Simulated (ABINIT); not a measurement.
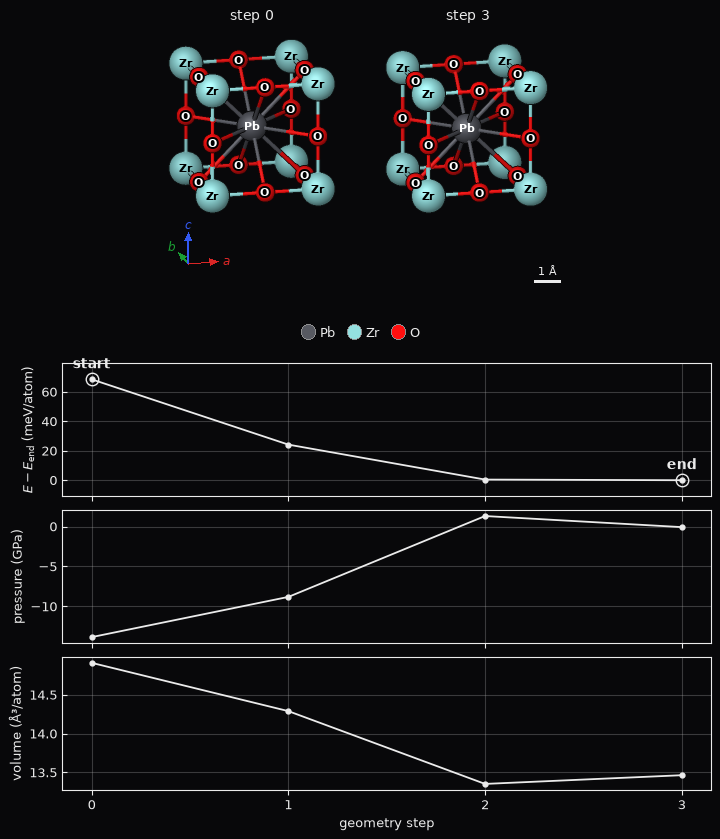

First and last geometry of a relaxation of crystalline ZrPbO3 (set up in Pm-3m), with the history of the run. Style: ball-and-stick. Shown: the cell of the calculation, slightly off an axis.

The run lets cell and atoms move.

Theory: Kohn-Sham DFT of a periodic cell, LDA, HGH LDA (ABINIT).

Input file:
```
pp_dirpath "./"
pseudos "Pb.hgh, Zr.hgh, O.hgh"

acell 3*1.0
rprim
     7.9537306469     0.0000000000     0.0000000000
     0.0000000000     7.9537306469     0.0000000000
     0.0000000000     0.0000000000     7.9537306469
ntypat 3
znucl 82 40 8
natom 5
typat 1 2 3 3 3
chkprim 0
chksymtnons 0
tolsym 1.0e-6
xred
            1/2            1/2            1/2
            0.0            0.0            0.0
            0.0            1/2            0.0
            0.0            0.0            1/2
            1/2            0.0            0.0

ecut 2993.252487 eV
ecutsm 0.5

kptopt 1
ngkpt 4 4 4
nshiftk 1
shiftk 0.0 0.0 0.0

ixc 7

nband 17
occopt 3
tsmear 0.05 eV

nstep 80
tolvrs 1.0e-12

iomode 3
prteig 0
prtebands 0
prtwf 0
prtden 0

ionmov 2
optcell 2
ntime 50
tolmxf 2.0e-5
dilatmx 1.08
```

Command:
```bash
abinit run.abi > log 2>&1
```

> Did the run converge, and what did it change?

The run was cut off at its time limit before it had confirmed the relaxation, so the last structure need not be the relaxed one. After 3 geometry steps the energy has fallen by 68.5 meV per atom. All forces vanish by symmetry, so only the cell relaxes. The pressure goes from −13.83 to −0.08 GPa. No atom moves by more than 0.005 Å relative to the cell. Cell: a = b = c 4.209 → 4.068 Å (−3.3 %). Volume −9.7 %. Near-neighbour distances that change, for instance: O–Pb 2.976 → 2.877 Å, O–Zr 2.104 → 2.034 Å. The space group stays Pm-3m (No. 221). Cost: 25 min on 1 thread of Arm Neoverse N1, on a shared host, peak memory 0.32 GiB.
